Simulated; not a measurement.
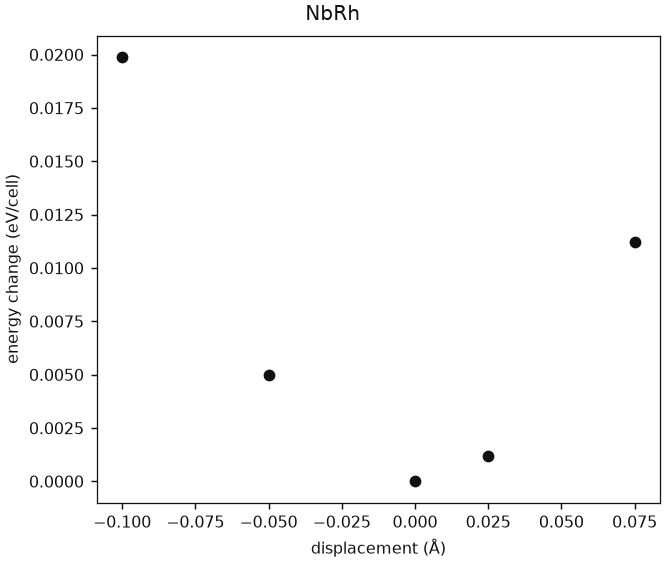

Plotted: energy change against displacement for NbRh, space group P4/mmm (No. 123).

Structure:
```yaml
crystal:
  lattice:
    - [2.84200, 0.00000, 0.00000]
    - [0.00000, 2.84200, 0.00000]
    - [0.00000, 0.00000, 3.80900]
  atoms:
    - { symbol: Nb, position: [0.00000, 0.00000, 0.00000] }
    - { symbol: Rh, position: [0.50000, 0.50000, 0.50000] }
```

How it was computed, with an electronic-structure code: all atoms of one element of a crystal moved along a line, all else fixed, by plane-wave density functional theory with PAW datasets, free energies less that of the undisturbed cell, pressure positive in compression; scalar-relativistic. Level: LDA, no spin polarisation.

- wave cutoff: 420 eV
- k mesh: 16×16×12
- occupations: Gaussian
- smearing width: 0.15 eV
- k shift: (0, 0, 0) (mesh steps)
- start: as given
- moved element: Rh
- direction: (1, 0, 0) (Cartesian unit vector)

From this curve and the settings, what does the calculation give for the force along the direction (sum over moved atoms) and pressure at the same points?

The force along the direction (sum over moved atoms) falls from 0.4006 eV/Å at displacement −0.100 Å to −0.2988 eV/Å at 0.075 Å, and changes sign near 0.000 Å. The pressure goes from −5.217 GPa at displacement −0.100 Å to −5.439 GPa at 0.075 Å, not monotonically, with a low of −5.724 GPa at 0.000 Å.

| displacement (Å) | force along the direction (sum over moved atoms) (eV/Å) | pressure (GPa) |
| --- | --- | --- |
| −0.100 | 0.4006 | −5.217 |
| −0.050 | 0.1984 | −5.598 |
| 0.000 | 0.0000 | −5.724 |
| 0.025 | −0.0989 | −5.693 |
| 0.075 | −0.2988 | −5.439 |

Limits of the calculation: reference crystal is not relaxed.

Timing: 5 of the runs behind this (LDA single point; inputs of 2 atoms) needed 6.4 to 19 s of wall time each (median 17 s), on one thread (processor not recorded). Launch command: `dft run input.yaml --threads 1 --pin off --max-ram 1228MiB --backend cpu --events-out ev --progress --plain --runs-dir out`. The program was a development build.
